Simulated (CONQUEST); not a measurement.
# Run report: CdTe, density-of-states run

- system: CdTe (P1, 8 atoms in the cell)
- method: Kohn-Sham DFT of a periodic cell, PBE, PseudoDojo NC PBE, no spin polarisation (CONQUEST 1.3)

The structure derives from a Materials Project entry.

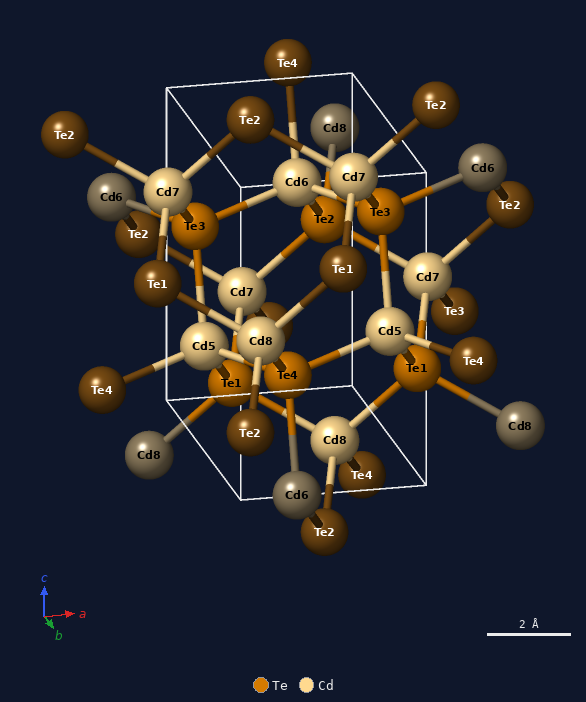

Fig. 1: The structure as given in the input (ball-and-stick view of the cell of the calculation, seen at an oblique angle; neighbours outside the cell are drawn fainter; atoms are numbered from 1 in the order of the input). Near neighbours in the crystal (not all of them lie inside the picture): Te has 4 Cd at 2.77 to 2.92 Å; Cd has 4 Te at 2.77 to 2.92 Å.

**Input**
```
IO.Title CdTe
IO.Coordinates coords.dat
IO.FractionalAtomicCoords T
IO.Iprint 2
IO.Iprint_init 1
General.NumberOfSpecies 2
General.PseudopotentialType hamann
AtomMove.TypeOfRun static
AtomMove.FullStress T
Grid.GridCutoff 120
DM.SolutionMethod diagon
Diag.MPMesh T
Diag.GammaCentred T
Diag.MPMeshX 4
Diag.MPMeshY 3
Diag.MPMeshZ 3
Diag.kT 0.00099223
minE.SCTolerance 1e-6
SC.MaxIters 100
IO.AtomChargeOutput T
SC.WaveDependentMetric T
SC.AbsResidual T
IO.writeDOS T
IO.write_proj_DOS T
%block ChemicalSpeciesLabel
1 127.600 Te
2 112.410 Cd
%endblock
```

Launched with:
```bash
Conquest, then PostProcessCQ with the Process lines added to Conquest_input
```

**What the program printed**
```
Simulation cell dimensions:     8.7556 a0 x    14.3665 a0 x    15.1652 a0

      Atomic coordinates (a0)
         Atom         X         Y         Z  Species
            1    0.0403   12.4815    5.0349        1
            2    4.4181   12.4815   12.6174        1
            3    0.0515    5.3333   10.2370        1
            4    4.4294    5.3333    2.6544        1
            5    0.0217    7.2382    5.0662        2
            6    4.3995    7.2382   12.6488        2
            7    0.0566    0.0514   10.1285        2
            8    4.4344    0.0514    2.5460        2

         Monkhorst-Pack mesh:   4 x   3 x   3 gamma-centred
        This calculation includes non-local pseudopotentials,
         with a maximum core radius of      6.95226475

    Job title: CdTe
    Job to be run: static calculation

    Ground state search:
      Support functions represented with PAO basis
      1:1 PAO to SF mapping
      Non-spin-polarised electrons
      Solving for the K matrix using diagonalisation
      Using Fermi-Dirac smearing

    Integration grid size:     48 x   72 x   80

    Integration grid spacing:  0.182 a0 x 0.200 a0 x 0.190 a0

    Number of species:  2
    --------------------------------------------------------
    |   #  mass (au)  Charge (e)  SF Rad (a0)  NSF  Label  |
    --------------------------------------------------------
    |   1    127.600      16.000        7.183   13  Te     |
    |   2    112.410      20.000        6.984   16  Cd     |
    --------------------------------------------------------
          SCF tolerance:                 0.00000100
          SCF iterations:               100

    The functional used will be GGA PBE96

           radial cut-off to be used is taken to be max PAO cut-off radius for this species:    6.952265

           greatest ang. mom. for making density from PAOs:  2

           radial cut-off to be used is taken to be max PAO cut-off radius for this species:    6.684721

           greatest ang. mom. for making density from PAOs:  2
    Minimum blocs/proc is     4320. Maximum blocs/proc is     4320
    set_atom_dens: In set_atomic_density, electrons :     144.000000000000
 matrix_size & matrix_size_padH =          116         116

    Screened ion int: energy:    -893.503070136774 Ha

    new_SC_potl: Starting.  Tolerance:  0.10000E-05

    PulayMixSC: Starting Pulay mixing, A_up =  0.500 A_dn =  0.500
    PulayMixSC: Spin non-polarised calculation.
    PulayMixSC: with wave dependent metric, q1 =  0.100
          Harris-Foulkes Energy            :     -1120.695979720120704 Ha
          (TS=0 as O(N) or entropic contribution is negligible)
          DFT Total Energy                 :     -1120.518941875975315 Ha
          Total number of electrons        :       143.999999999995282
    PulayMixSC: Pulay iteration     1 residual:              0.55842E+01
          Harris-Foulkes Energy            :     -1120.606401575127393 Ha
          GroundState Energy (E-(1/2)TS)   :     -1120.606401647941311 Ha
          Free Energy (E-TS)               :     -1120.606401720755457 Ha
          DFT Total Energy                 :     -1120.603869623592118 Ha
          Total number of electrons        :       144.000064959241570
    PulayMixSC: Pulay iteration     2 residual:              0.14123E-01
          Harris-Foulkes Energy            :     -1120.604614584022784 Ha
          GroundState Energy (E-(1/2)TS)   :     -1120.604614685724300 Ha
          Free Energy (E-TS)               :     -1120.604614787426044 Ha
          DFT Total Energy                 :     -1120.604040076007777 Ha
          Total number of electrons        :       144.000096070476559
    PulayMixSC: Pulay iteration     3 residual:              0.69459E-02
          Harris-Foulkes Energy            :     -1120.604079818306218 Ha
          GroundState Energy (E-(1/2)TS)   :     -1120.604079966868767 Ha
          Free Energy (E-TS)               :     -1120.604080115431088 Ha
          DFT Total Energy                 :     -1120.604079112464206 Ha
          Total number of electrons        :       144.000127941195728
    PulayMixSC: Pulay iteration     4 residual:              0.20959E-03
          Harris-Foulkes Energy            :     -1120.604079468289001 Ha
          GroundState Energy (E-(1/2)TS)   :     -1120.604079614867715 Ha
          Free Energy (E-TS)               :     -1120.604079761446201 Ha
          DFT Total Energy                 :     -1120.604079411618841 Ha
          Total number of electrons        :       144.000129119072994
    PulayMixSC: Pulay iteration     5 residual:              0.44245E-04
          Harris-Foulkes Energy            :     -1120.604079424646216 Ha
          GroundState Energy (E-(1/2)TS)   :     -1120.604079570390468 Ha
          Free Energy (E-TS)               :     -1120.604079716134720 Ha
          DFT Total Energy                 :     -1120.604079411902831 Ha
          Total number of electrons        :       144.000128956326876
    PulayMixSC: Pulay iteration     6 residual:              0.16264E-04
          Harris-Foulkes Energy            :     -1120.604079404644381 Ha
          GroundState Energy (E-(1/2)TS)   :     -1120.604079550097595 Ha
          Free Energy (E-TS)               :     -1120.604079695550581 Ha
          DFT Total Energy                 :     -1120.604079403788091 Ha
          Total number of electrons        :       144.000128734059700
    PulayMixSC: Pulay iteration     7 residual:              0.39093E-05
          Harris-Foulkes Energy            :     -1120.604079403980222 Ha
          GroundState Energy (E-(1/2)TS)   :     -1120.604079549424114 Ha
          Free Energy (E-TS)               :     -1120.604079694868233 Ha
          DFT Total Energy                 :     -1120.604079403943842 Ha
          Total number of electrons        :       144.000128573536813
    PulayMixSC: Pulay iteration     8 residual:              0.45387E-06
    PulayMixSC: Reached SCF tolerance of  0.45387E-06 after      8 iterations
      | Number of electrons      =       144.000129
      |* band energy as 2Tr[K.H] =      -180.305623507568555 Ha
      |  screened ion-ion energy =      -893.503070136774227 Ha
      |  Ha correction           =         4.044176368431875 Ha
      |  XC correction           =       -50.839562574848557 Ha
      | GS Energy as E-(1/2)TS   =     -1120.604079549424114 Ha
      | Free Energy as E-TS      =     -1120.604079694868233 Ha
      |* Harris-Foulkes energy   =     -1120.604079403980222 Ha
      |* DFT total energy        =     -1120.604079403943842 Ha
      |  estimated accuracy      =        -0.000000000036380 Ha
    get_E_and_F: Change in energy during last step of electronic optimisation:  0.66416E-09

    BIBLIOGRAPHY: Please consider citing the following references in the conquest.bib file

    CONQUEST:         Bowler2002pt, Miyazaki2004, Nakata2020
    Basis:            Bowler2019
    DM:               Bowler:2006xr
    Pseudopotentials: Hamann2013, Bowler2019
    XC functional:    Perdew1996
```

**File coords.dat**
```
    8.7556059833     0.0000000000     0.0000000000
    0.0000000000    14.3665147012     0.0000000000
    0.0000000000     0.0000000000    15.1651544145
8
  0.0045985000   0.8687940000   0.3320025000 1 T T T
  0.5045985000   0.8687940000   0.8320025000 1 T T T
  0.0058875000   0.3712340000   0.6750345000 1 T T T
  0.5058875000   0.3712340000   0.1750345000 1 T T T
  0.0024755000   0.5038210000   0.3340675000 2 T T T
  0.5024755000   0.5038210000   0.8340675000 2 T T T
  0.0064615000   0.0035750000   0.6678825000 2 T T T
  0.5064615000   0.0035750000   0.1678825000 2 T T T
```

**File PostProcessCQ.log**
```
CONQUEST charge density conversion and STM image simulation

D. R. Bowler (UCL) and A. Nakata (NIMS)

  Creating projected density of states (pDOS); also generating DOS

  Calculating density of states (DOS)
    Reading k-points from eigenvalues file, not setting from input file
    Fermi level:     -0.15026 Ha   (=    -4.089 eV)
  Reading bands between   -0.100E+13Ha and    0.100E+13Ha
  Bands     1 to   116 were written out by CONQUEST
  DOS lower limit set by user:     -0.60030 Ha
  DOS upper limit set by user:      0.19970 Ha
  Sigma set by user:     0.002000 Ha
  Dividing DOS into   501 bins of width     0.001632 Ha
 iDOS_low is    36.000000028800009
  DOS between      -0.608 Ha and Ef integrates to       72.000 electrons
  DOS between      -0.608 Ha and       0.208 Ha integrates to       80.333 electrons

  Calculating projected density of states (DOS)
    Resolving in l
    Producing pDOS for all atoms in cell
  Opening block file: hilbert_make_blk.dat
  Original run on        1 processors
  Results of integrating pDOS between      -0.608 and       0.208 Ha (electrons per atom).
       Atom       Total        l=0        l=1        l=2
          1       6.947      1.930      5.016      0.001
          2       6.947      1.930      5.016      0.001
          3       6.945      1.930      5.014      0.001
          4       6.945      1.930      5.014      0.001
          5      11.053      1.058      0.003      9.992
          6      11.053      1.058      0.003      9.992
          7      11.054      1.060      0.003      9.991
          8      11.054      1.060      0.003      9.991
  Integrated pDOS:      72.000 electrons
```

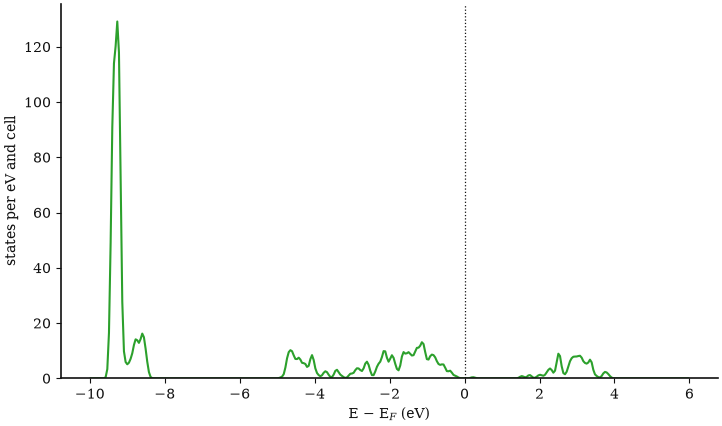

Fig. 2: Density of states from the levels on the mesh of the run, whose fine structure reflects that mesh, with energies from the Fermi level of the run. At the top of the window the curve may fall because the computed bands end.

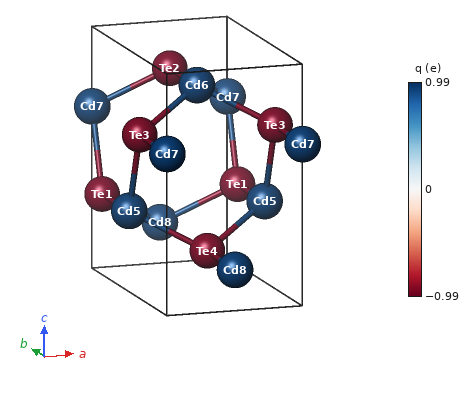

Fig. 3: Mulliken charges, as the colour of each atom (ball-and-stick view of the cell of the calculation, seen slightly off an axis; atoms are numbered from 1 in the order of the input). By element: Te −0.94 and Cd +0.94 e.

**Key numbers**

```tsv
quantity	value
outcome	converged
space group (tolerance 0.01 Å)	P1 (1)
electrons treated	144
free energy	−30493.1904 eV
Fermi energy of the self-consistent step	−4.089 eV
gap on the k-point mesh	0.45 eV
hardware	1 thread of AMD EPYC (Zen 5), 16 GiB of memory available, shared host
wall time	13 s
peak memory	0.81 GiB
```

Settings noted for this run: SC.WaveDependentMetric set to T; SC.AbsResidual set to T. Points of doubt noted for this run: small atomic basis.
